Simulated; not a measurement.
Start from this file.

```
CELL_PARAMETERS angstrom
3.97196 0.00000 0.00000
-1.98598 3.43982 0.00000
0.00000 0.00000 10.52812
ATOMIC_POSITIONS crystal
Ni 0.33333 0.66667 0.05953
Ni 0.33333 0.66667 0.53579
Ni 0.66667 0.33333 0.29766
Ni 0.66667 0.33333 0.77391
Ni 0.00000 0.00000 0.89298
Ni 0.00000 0.00000 0.41672
Ni 0.00000 0.00000 0.17860
Ni 0.00000 0.00000 0.65485
Ge 0.33333 0.66667 0.29766
Ge 0.33333 0.66667 0.77391
Ge 0.66667 0.33333 0.05953
Ge 0.66667 0.33333 0.53579
```

Before looking at a picture, describe the arrangement of atoms.

Answer. Chemical formula Ni2Ge. The structure has P3m1 (No. 156) symmetry and a primitive hexagonal lattice. In the cell are 8 Ni, 4 Ge, which makes 4 formula units. About every Ge there are eleven Ni at 2.29 to 3.01 Å. The bonds build a three-dimensional framework.

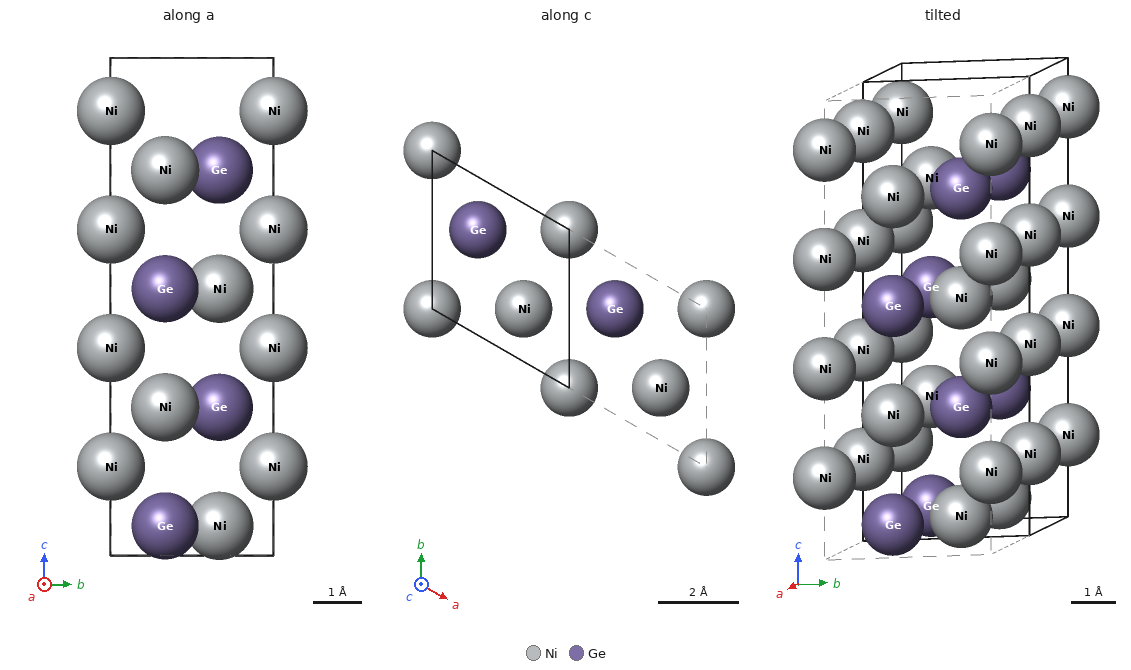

Crystal structure, spheres-only style, seen along the a axis, along the c axis and slightly off an axis. Shown are 2×1×1 repeats of the conventional unit cell, one of them outlined in solid lines. Colours: nickel light grey, germanium purple.

The initial geometry was a structure listed in the Materials Project. The crystal was then opened or pressed together across a cut. It was the input of a calculation with the program.

At this level of theory the cell isn't at rest (stretched, at -5 GPa and forces up to 0.9 eV/Å), so its distances can differ from those at equilibrium, the more so the softer the solid.

Run time: the PBEsol single point behind this (12 atoms in its input) took 95 s (wall time) on 2 threads of Arm Neoverse V2, with a peak memory of 1.4 GiB. Command: `dft run input.yaml --threads 2 --pin off --max-ram 5120MiB --backend cpu --events-out ev --progress --plain --runs-dir out`. The host was shared, and the program was a development build.
